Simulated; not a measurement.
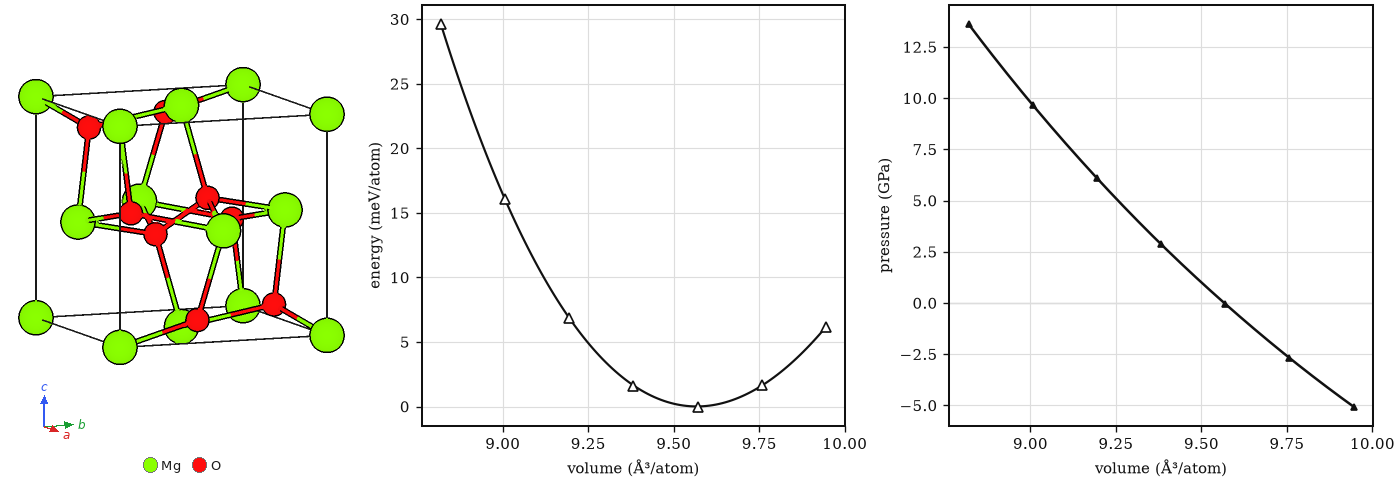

The figure shows the energy and pressure against volume for MgO₂, space group Pa-3 (No. 205). The conventional cell is drawn beside the plot.

Cell as given: a = 4.829 Å, b = 4.829 Å, c = 4.829 Å, α = 90.00°, β = 90.00°, γ = 90.00°; 12 atoms.

Computed with an electronic-structure code: plane-wave DFT, no spin polarisation; energies at scaled volumes of the given cell, shape and fractions fixed, counted from the fit's minimum, third-order Birch-Murnaghan fit. Level: revPBE with D3(BJ).

- k mesh: 6×6×6
- occupations: Fermi–Dirac
- smearing width: 0.05 eV
- potentials: built-in PAW
- wave cutoff: 420 eV
- density cutoff: 1680 eV

Question: How stiff is the solid, and where is its volume at rest?

Answer: A third-order Birch–Murnaghan fit gives V0 = 9.57 Å³/atom, B0 = 141 GPa and B′ = 4.1.

Question: Read off the course of the pressure.

Answer: It falls from 13.62 GPa at volume 8.8189 Å³/atom to −5.06 GPa at 9.9447 Å³/atom, and changes sign near 9.57 Å³/atom.

Caveats: the functional was run on potentials made for another functional; the atomic fractions, and in a volume scan the shape, are frozen while scaling, which makes layered, chain and framework solids too stiff.

The revPBE+D3(BJ) equation of state behind this (12 atoms in its input) took 48 s of wall time on 2 threads of Arm Neoverse N1. The host was shared, so the time is rough. The program was a development build.
